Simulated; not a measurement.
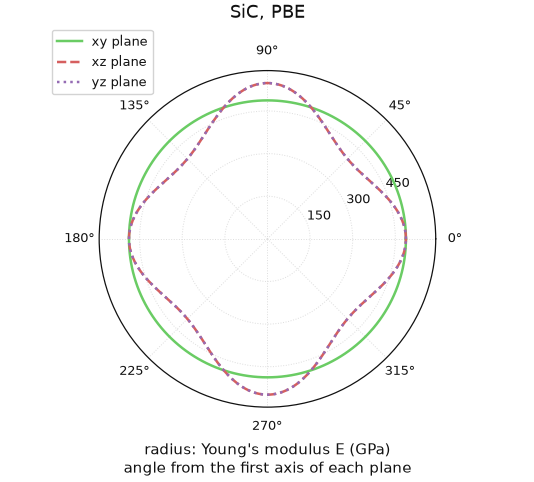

The figure shows the Young's modulus as a function of direction in the xy, xz and yz planes for SiC, space group P6_3mc (No. 186).

Structure:
```xyz
4
Lattice="3.0691 0.0000 0.0000 -1.5345 2.6579 0.0000 0.0000 0.0000 5.0359" Properties=species:S:1:pos:R:3 pbc="T T T"
Si    0.0000    1.7719    0.0231
Si    1.5345    0.8860    2.5411
C     0.0000    1.7719    1.9157
C     1.5345    0.8860    4.4336
```

Calculation: elastic stress-strain coefficients at zero temperature from small strains of the given cell, Voigt order xx yy zz yz xz xy, Cartesian axes of the cell vectors; plane waves with PAW datasets, Γ-centred k mesh. Level: PBE, no spin polarisation.

- wave cutoff: 420 eV
- k mesh: 12×12×6
- occupations: fixed
- ions: relaxed
- strain amplitude: 0.002

This calculation gives: bulk modulus 232.8 GPa, shear modulus 188.1 GPa, least Young's modulus over all directions 397.5 GPa and largest 548.4 GPa.

Now the cell is compressed by 2.4 % in volume, to 10.02 Å³/atom. What happens?

The bulk modulus rises from 232.8 to 255.4 GPa (+10 %), the shear modulus rises from 188.1 to 191.8 GPa (+2.0 %), the least Young's modulus over all directions rises from 397.5 to 408.7 GPa (+2.8 %) and the largest rises from 548.4 to 575.0 GPa (+4.9 %). The shift of the bulk modulus amounts to a pressure derivative K′ = −d ln K/d ln V of 3.77.

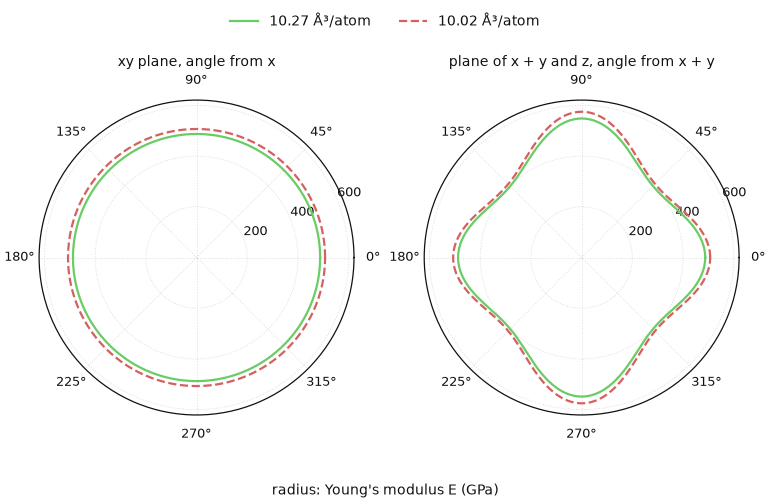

The two results together.

Run times: two timed runs behind this (PBE elastic-constant; inputs of 4 atoms) needed 3.4 min of wall time each, on one thread of Intel Xeon Platinum 8375C (Ice Lake). Launch command: `dft run input.yaml --threads 1 --pin off --max-ram 3072MiB --backend cpu --events-out ev --progress --plain --runs-dir out`. The hosts were shared with other jobs. The program was a development build.
